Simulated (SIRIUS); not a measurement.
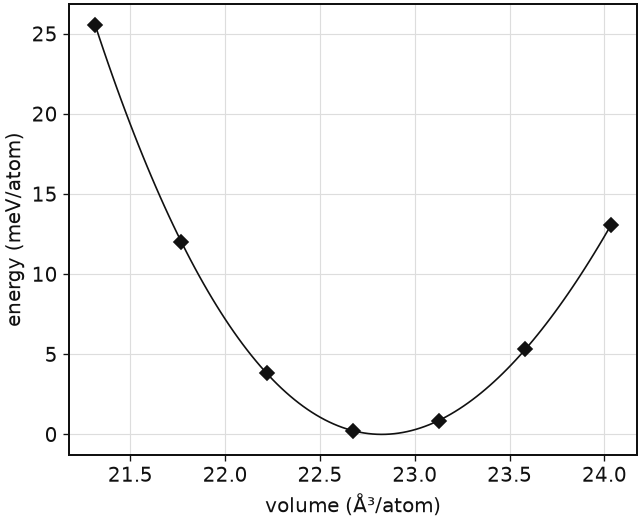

Plotted: energy against volume.

How it was computed, with SIRIUS 7.12.0: all-electron LAPW DFT, no spin polarisation; energies at scaled volumes of the given cell, shape and fractions fixed, counted from the fit's minimum, third-order Birch-Murnaghan fit. Level: PBEsol.

**For which of these solids was it computed?**
A. Ti, P6_3/mmc (No. 194)
B. MgS, P6_3mc (No. 186)
C. AlAs, F-43m (No. 216)

C, AlAs: energy from 0.19 meV/atom to 25.56 meV/atom, V0 22.83 Å³/atom, B0 72 GPa. The others give: Ti, energy from 0.52 meV/atom to 72.51 meV/atom, V0 16.73 Å³/atom, B0 121 GPa; MgS, energy from 0.17 meV/atom to 16.07 meV/atom, V0 22.53 Å³/atom, B0 57.7 GPa.

For MgS, limits of the calculation: the atomic fractions, and in a volume scan the shape, are frozen while scaling, which makes layered, chain and framework solids too stiff.

For Ti, limits of the calculation: the atomic fractions, and in a volume scan the shape, are frozen while scaling, which makes layered, chain and framework solids too stiff.

Cost: 3 timed runs behind this (PBEsol equation of state; inputs of 2 to 4 atoms) took 4.5 to 16 min of wall time each, on one thread of Arm Neoverse V1 or Arm Neoverse V2. The hosts were shared with other jobs, which can slow a run.
